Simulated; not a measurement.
**Run report: Hf5S12, single-point calculation (part 1 of 2)**

Hf5S12 (slab, 17 atoms in the cell), computed with DFT PBEsol, scalar-relativistic, plane waves, PAW, no spin polarisation.

The structure derives from a Materials Project entry. It belongs to a series of runs on one base structure; here: cutoff: 120. Figures and captions count atoms from 1; the log counts them from 0 in places.

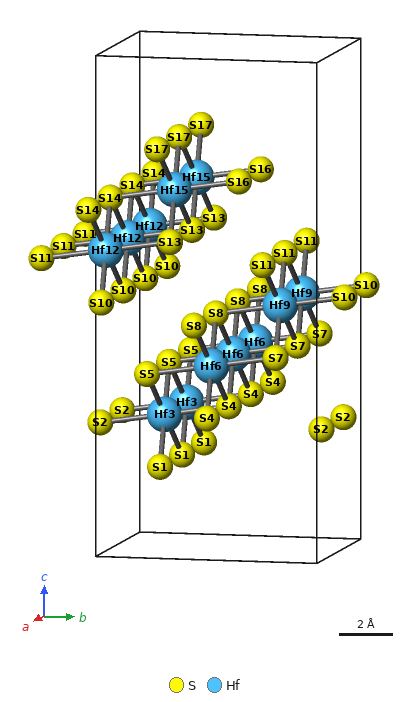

The structure (ball-and-stick view of the 2 × 1 repeat of the cell, with the vacuum cut short, seen slightly off an axis; bonded neighbours outside the cell are drawn too; atoms are numbered from 1 in the order of the input). An atom can appear more than once, as a periodic image. Near neighbours in the periodic cell (some may lie outside the picture): S has 2 Hf at 2.53 Å; S has 1 Hf at 2.53 Å; Hf has 6 S at 2.53 Å; S has 3 Hf at 2.53 Å.

**The input**
```yaml
crystal:
  lattice:
    - [3.5922573106, 0.0, 0.0]
    - [0.0, 8.6064923443, 0.0]
    - [0.0, 0.0, 27.1267017704]
  atoms:
    - { symbol: S, position: [0.0, 0.2905928992, 0.27648035] }
    - { symbol: S, position: [0.5, 0.9707277691, 0.3273387949] }
    - { symbol: Hf, position: [0.5, 0.2613206682, 0.341527658] }
    - { symbol: S, position: [0.5, 0.5519135674, 0.355716521] }
    - { symbol: S, position: [0.0, 0.2320484373, 0.4065749659] }
    - { symbol: Hf, position: [0.0, 0.5226413365, 0.420763829] }
    - { symbol: S, position: [0.0, 0.8132342357, 0.434952692] }
    - { symbol: S, position: [0.5, 0.4933691055, 0.485811137] }
    - { symbol: Hf, position: [0.5, 0.7839620047, 0.5] }
    - { symbol: S, position: [0.5, 0.0745549039, 0.514188863] }
    - { symbol: S, position: [0.0, 0.7546897738, 0.565047308] }
    - { symbol: Hf, position: [0.0, 0.0452826729, 0.579236171] }
    - { symbol: S, position: [0.0, 0.3358755721, 0.5934250341] }
    - { symbol: S, position: [0.5, 0.016010442, 0.644283479] }
    - { symbol: Hf, position: [0.5, 0.3066033412, 0.658472342] }
    - { symbol: S, position: [0.5, 0.5971962404, 0.6726612051] }
    - { symbol: S, position: [0.0, 0.2773311102, 0.72351965] }
basis:
  ecutwfc: 120
kpoints:
  mp_grid: { grid: [7, 3, 1] }
hamiltonian:
  xc: pbesol
scf:
  occupations: { method: gaussian, width: 0.05 }
  max_iter: 64
output:
  forces: true
  stress: true
  eigenvalues: true
efield:
  axis: 3
  dipole_correction: true
  ramp_width: 0.04
```

Machine: 2 threads of AMD EPYC (Zen 5), 32 GiB of memory available, shared host.

Run as:
```bash
dft run input.yaml --threads 2 --pin off --max-ram 5120MiB --backend cpu --events-out ev --progress --plain --runs-dir out
```

**The program's output**
```
Warning: basis.ecutwfc = 120 eV is below the records' recommended 420 eV, and the density's cutoff is lower with it unless basis.ecutrho_ratio is high enough to keep the records' density cutoff: compare with a run at a higher cutoff
Engine: dft, x86_64-unknown-linux-gnu
Pseudopotentials: kind: paw
Pseudopotential: S, paw, valence charge 6, recommended cutoff 420 eV (normal), S.paw
Pseudopotential: Hf, paw, valence charge 26, recommended cutoff 420 eV (normal), Hf.paw
Functional definition: PBEsol
  exchange = pbesol_x
  correlation = pbesol_c
Crystal: 17 atoms, lattice volume = 838.669 Å³
Basis set: ecut = 120 eV, 2501 PW (Γ), exchange–correlation on 30×64×200 points (8 copies of the dense FFT grid, shifted against one another)
Bands: 122, of which v1, the nominal top of the filled ones, is band 101 counted from 1 (100 counted from 0)
Symmetry: 2 space group operations
k-points: 8 of 21 (time reversal used)
Non-local potential: S, projectors of the file, l = 0: 2, l = 1: 2, l = 2: 2
Non-local potential: Hf, projectors of the file, l = 0: 3, l = 1: 2, l = 2: 2, l = 3: 3
PAW form: soft (Blöchl's): semilocal exchange-correlation on the pseudo side does not see the compensation charge
PAW frozen core: S, regenerated for the run's functional, and the local potential with it (the file was generated under x = pbe(κ = 0.804, μ = 0.2195149727645171), c = pbe(β = 0.06672455060314922))
PAW frozen core: Hf, regenerated for the run's functional, and the local potential with it (the file was generated under x = pbe(κ = 0.804, μ = 0.2195149727645171), c = pbe(β = 0.06672455060314922))
PAW one-centre angular grid: S, 110 points (default); XC on 64 Gauss nodes
PAW one-centre angular grid: Hf, 590 points (default); XC on 64 Gauss nodes
Initial density: superposition of atomic densities (neutral atoms: chi_scale 0, normalization atom), corrected by the library's trained network
Initial wavefunctions: pseudopotential atomic-orbital guess
Functional: x = pbesol(κ = 0.804, μ = 0.12345679012345678), c = pbesol(β = 0.046)
SCF iter   1: F=—  HF=-88218.038556 eV  |F-HF|=—  |Δ(HF+E_count)|=         —  Δρ=1.74e-1  dr2=1.72e2  ethr=1.77e-3  p=-0.000 e·Å  D=-1.53e-11 V/Å  ΔV_dip=0.00 eV  dr2_dipole=9.78e-7  V_vac-E_F(+/−)=6.41/6.41 eV  ⟨swp⟩=5.6  Hψ=3652  notcnv=0  defer=53
efield: sawtooth ramp at fractional position 0.9800 (placed from the atoms, in the widest stretch of the axis that holds none; the zero of the levels goes with the place), width 0.0400; the density the first Hamiltonian is built on has a dipole p = -0.000 e·Å; the dipole correction subtracts the counter field D = -1.53e-11 V/Å, which shifts the + side's vacuum level by +0.00 eV against the − side's; the planar-averaged density in the ramp window peaks in size at 1.9e-5 e/Å³
preconditioner: auto → LDOS  [insulator: Δε(μ)=0.060 eV  Ē_g=10.168 eV  σ=0.050 eV  W_gap=0.59  n_scr=136 (ndim 8)  ℏωp=16.3 eV  f_vac=0.523  D(μ)=11.04/eV (n_scr^D=44)  ε∞_Penn≈3.6  β→1.0]
SCF iter   2: F=—  HF=-88079.608399 eV  |F-HF|=—  |Δ(HF+E_count)|=    1.38e2  Δρ=1.18e-1  dr2=4.63e2  ethr=1.77e-3  p=-0.001 e·Å  D=-1.75e-4 V/Å  ΔV_dip=0.00 eV  dr2_dipole=3.23e-2  V_vac-E_F(+/−)=8.41/8.40 eV  ⟨swp⟩=7.4  Hψ=3984  notcnv=0  defer=92
SCF iter   3: F=—  HF=-88036.368250 eV  |F-HF|=—  |Δ(HF+E_count)|=    4.32e1  Δρ=2.05e-2  dr2=4.42e0  ethr=1.77e-3  p=0.002 e·Å  D=3.63e-4 V/Å  ΔV_dip=-0.01 eV  dr2_dipole=1.52e-1  V_vac-E_F(+/−)=7.96/7.97 eV  ⟨swp⟩=6.1  Hψ=2898  notcnv=0  defer=96
SCF iter   4: F=—  HF=-88036.074619 eV  |F-HF|=—  |Δ(HF+E_count)|=   2.94e-1  Δρ=5.16e-3  dr2=8.92e-1  ethr=1.77e-3  p=0.001 e·Å  D=1.77e-4 V/Å  ΔV_dip=-0.00 eV  dr2_dipole=5.19e-3  V_vac-E_F(+/−)=8.11/8.11 eV  ⟨swp⟩=2.2  Hψ=1862  notcnv=0  defer=110
SCF iter   5: F=—  HF=-88036.058399 eV  |F-HF|=—  |Δ(HF+E_count)|=   1.62e-2  Δρ=3.04e-3  dr2=3.12e-1  ethr=4.42e-4  p=-0.001 e·Å  D=-1.94e-4 V/Å  ΔV_dip=0.01 eV  dr2_dipole=5.01e-3  V_vac-E_F(+/−)=8.20/8.20 eV  ⟨swp⟩=3.0  Hψ=1253  notcnv=0  defer=110
SCF iter   6: F=—  HF=-88036.028334 eV  |F-HF|=—  |Δ(HF+E_count)|=   3.01e-2  Δρ=1.50e-3  dr2=1.05e-1  ethr=1.54e-4  p=0.001 e·Å  D=1.47e-4 V/Å  ΔV_dip=-0.00 eV  dr2_dipole=1.84e-4  V_vac-E_F(+/−)=8.23/8.23 eV  ⟨swp⟩=2.5  Hψ=1251  notcnv=0  defer=110
SCF iter   7: F=—  HF=-88036.019630 eV  |F-HF|=—  |Δ(HF+E_count)|=   8.70e-3  Δρ=8.25e-4  dr2=3.04e-2  ethr=5.19e-5  p=-0.000 e·Å  D=-1.43e-5 V/Å  ΔV_dip=0.00 eV  dr2_dipole=1.16e-5  V_vac-E_F(+/−)=8.25/8.25 eV  ⟨swp⟩=2.1  Hψ=1052  notcnv=0  defer=110
SCF iter   8: F=—  HF=-88036.016827 eV  |F-HF|=—  |Δ(HF+E_count)|=   2.80e-3  Δρ=2.91e-4  dr2=3.34e-3  ethr=1.51e-5  p=-0.000 e·Å  D=-2.58e-5 V/Å  ΔV_dip=0.00 eV  dr2_dipole=5.85e-8  V_vac-E_F(+/−)=8.27/8.27 eV  ⟨swp⟩=2.1  Hψ=1128  notcnv=0  defer=110
SCF iter   9: F=—  HF=-88036.016914 eV  |F-HF|=—  |Δ(HF+E_count)|=   8.74e-5  Δρ=8.74e-5  dr2=1.54e-4  ethr=1.65e-6  p=0.000 e·Å  D=1.07e-5 V/Å  ΔV_dip=-0.00 eV  dr2_dipole=3.22e-6  V_vac-E_F(+/−)=8.27/8.27 eV  ⟨swp⟩=2.1  Hψ=1165  notcnv=0  defer=110
SCF iter  10: F=—  HF=-88036.017003 eV  |F-HF|=—  |Δ(HF+E_count)|=   8.84e-5  Δρ=3.68e-5  dr2=3.71e-5  ethr=7.65e-8  p=-0.000 e·Å  D=-2.15e-5 V/Å  ΔV_dip=0.00 eV  dr2_dipole=2.04e-6  V_vac-E_F(+/−)=8.28/8.28 eV  ⟨swp⟩=3.6  Hψ=1648  notcnv=0  defer=110
SCF iter  11: F=—  HF=-88036.016580 eV  |F-HF|=—  |Δ(HF+E_count)|=   4.23e-4  Δρ=5.13e-5  dr2=8.35e-5  ethr=1.84e-8  p=-0.000 e·Å  D=-1.04e-5 V/Å  ΔV_dip=0.00 eV  dr2_dipole=4.14e-5  V_vac-E_F(+/−)=8.28/8.28 eV  ⟨swp⟩=2.4  Hψ=1794  notcnv=0  defer=110
SCF iter  12: F=—  HF=-88036.016579 eV  |F-HF|=—  |Δ(HF+E_count)|=   1.51e-6  Δρ=4.12e-5  dr2=6.25e-5  ethr=1.84e-8  p=-0.000 e·Å  D=-5.92e-6 V/Å  ΔV_dip=0.00 eV  dr2_dipole=3.23e-5  V_vac-E_F(+/−)=8.28/8.28 eV  ⟨swp⟩=1.0  Hψ=866  notcnv=0  defer=110
SCF iter  13: F=—  HF=-88036.016577 eV  |F-HF|=—  |Δ(HF+E_count)|=   1.37e-6  Δρ=1.98e-5  dr2=1.49e-5  ethr=1.84e-8  p=-0.000 e·Å  D=-1.02e-6 V/Å  ΔV_dip=0.00 eV  dr2_dipole=7.18e-6  V_vac-E_F(+/−)=8.28/8.28 eV  ⟨swp⟩=1.0  Hψ=866  notcnv=0  defer=110
SCF iter  14: F=—  HF=-88036.016577 eV  |F-HF|=—  |Δ(HF+E_count)|=   6.01e-7  Δρ=9.31e-6  dr2=3.53e-6  ethr=7.39e-9  p=-0.000 e·Å  D=-9.41e-7 V/Å  ΔV_dip=0.00 eV  dr2_dipole=1.88e-6  V_vac-E_F(+/−)=8.28/8.28 eV  ⟨swp⟩=1.4  Hψ=880  notcnv=0  defer=110
SCF iter  15: F=—  HF=-88036.016577 eV  |F-HF|=—  |Δ(HF+E_count)|=   5.47e-8  Δρ=3.90e-6  dr2=4.92e-7  ethr=1.75e-9  p=-0.000 e·Å  D=-1.12e-6 V/Å  ΔV_dip=0.00 eV  dr2_dipole=2.34e-7  V_vac-E_F(+/−)=8.28/8.28 eV  ⟨swp⟩=1.4  Hψ=870  notcnv=0  defer=110
SCF iter  16: F=-88036.016576 eV  HF=-88036.016577 eV  |F-HF|=9.52e-8  |Δ(HF+E_count)|=   1.53e-8  Δρ=1.58e-6  dr2=9.22e-8  ethr=4.95e-11  p=-0.000 e·Å  D=-4.87e-7 V/Å  ΔV_dip=0.00 eV  dr2_dipole=2.50e-8  V_vac-E_F(+/−)=8.28/8.28 eV  ⟨swp⟩=14.1  Hψ=4697  notcnv=0
WARN: efield: at this solve's end the planar-averaged density reaches 3.14e-4 e/Å³ inside the ramp window [0.9431, 0.0569] (bound 1e-5 e/Å³); the window's nearer edge stands 5.96 Å from this solve's nearest atom along the axis. Its work functions, free energy, forces, stress, dipole, levels and responses can be off, and this figure does not tell by how much. The cell may have no vacuum along `efield.axis`. A short vacuum, a low `basis.ecutwfc` or `basis.ecutrho_ratio` and negative occupations (`scf.occupations.method`) can put density there. See the manual's quickstart, § The vacuum guard
SCF 1 converged in 16 iterations: F = -88036.016576 eV  dr2 = 9.22e-8
  greatest PAW one-centre occupation: 1.098 electrons in one spin orbital (limit 2), on the Hf atom at site 2 (counted from 0), in its partial waves of l = 1
```

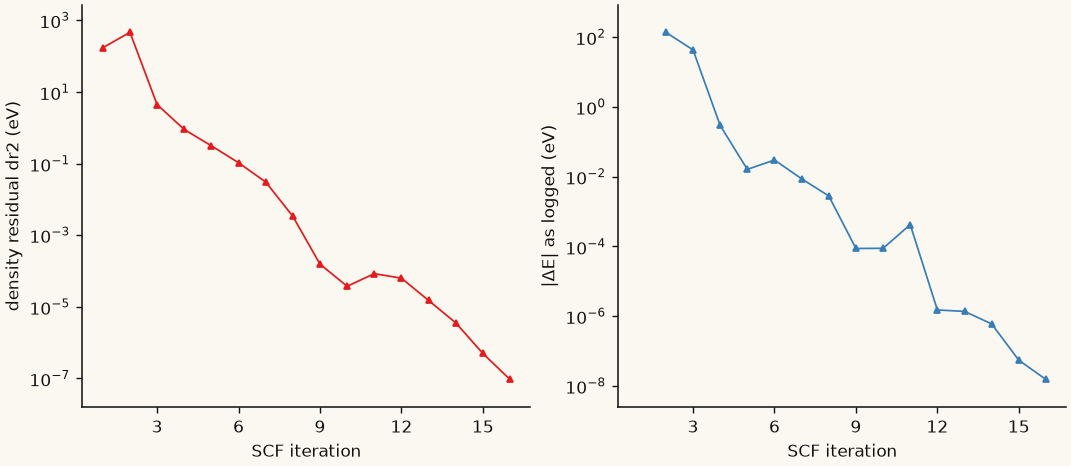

Convergence of the self-consistent field: density residual dr2 and size of the energy change against the SCF iteration. The residual falls unevenly and jumps up by a factor of two or more 2 times on the way down.

```
SCF converged after 16 iterations
Free energy (F): -88036.016576 eV
Harris-Foulkes:  -88036.016577 eV  (|F-HF|=9.52e-8)
Internal energy: -88036.004803 eV  (E = F + TS)
E sigma→0 (E₀):  -88036.010690 eV
Entropy (-TS):   -0.011774 eV (-0.693 meV/atom)
Fermi energy:    -0.583409 eV
Dipole field:    D = 0.000103 V/Å  (p = 0.000480 e·Å, saw-weighted, corrected)
Work function:   Φ+ = 8.2766 eV (in doubt: plateau slope 7.9e-2 eV/Å)   Φ− = 8.2794 eV (in doubt: plateau slope 7.9e-2 eV/Å)
Levels:          The Fermi level and band energies are counted from a zero that moves with the ramp; work functions are not
Vacuum region:   at the solve's end the planar-averaged density reaches 3.14e-4 e/Å³ inside the ramp window [0.9431, 0.0569] (bound 1e-5 e/Å³)
--- Per-component energies (eV) ---
  E_band       = -5184.928291
  E_kinetic    = 3838.129262
  E_local      = -220733.929402  (includes V_loc(G=0)·N_el)
  E_nonlocal   = -5091.882387
  E_hartree    = 107171.953785
  E_xc         = -2669.046183
  E_vxc        = -2425.626492  (∫ρ·V_xc dr)
  E_paw        = -41908.768608  (= ΣΔE_a)
  E_vpaw       = 4884.577295  (= ΣTr[D̂ρ^β])
  E_aug_tail   = -0.112957  (compensation charges beyond the density's cutoff)
  E_efield     = 0.000000  (sawtooth field / dipole correction)
  E_vefield    = 0.000000  (∫n·V_field dr)
  E_ewald      = 71350.652838
  E_core_change = 6.998850  (= ΣΔE_core)
  E_smearing   = -0.011774  (= −TS)
  E_closure    = -0.000000  (closes the sum)
  Σ components = -88036.016576   (vs F -88036.016576, Δ=0.00e0)
--- Forces (eV/Å), atoms counted from 1 ---
  atom   1  S      0.00000000    -0.50958519     1.96759209
  atom   2  S      0.00000000     1.99619754     0.31889053
  atom   3  Hf     0.00000000    -0.19821937     0.18032421
  atom   4  S      0.00000000    -0.04723822     0.91883194
  atom   5  S      0.00000000     0.84356327     0.03140361
  atom   6  Hf    -0.00000000    -1.22066111    -0.48815826
  atom   7  S      0.00000000    -0.36211425     0.59454376
  atom   8  S     -0.00000000     0.64059519    -0.47518878
  atom   9  Hf     0.00000000    -0.00008260     0.00002628
  atom  10  S      0.00000000    -0.64028859     0.47519694
  atom  11  S     -0.00000000     0.36227916    -0.59457662
  atom  12  Hf     0.00000000     1.22070264     0.48818340
  atom  13  S     -0.00000000    -0.84391468    -0.03149511
  atom  14  S     -0.00000000     0.04687588    -0.91874477
  atom  15  Hf    -0.00000000     0.19843198    -0.18066442
  atom  16  S     -0.00000000    -1.99657148    -0.31884646
  atom  17  S     -0.00000000     0.50916177    -1.96750114
  max |Σ_I F_I| component: 8.68e-4 eV/Å
```

Time and hardware: the PBEsol single point behind this (17 atoms in its input) needed 4.8 s (wall time) on 2 threads of AMD EPYC 9R45 (Zen 5). The machine was shared with other jobs. The program was a development build.
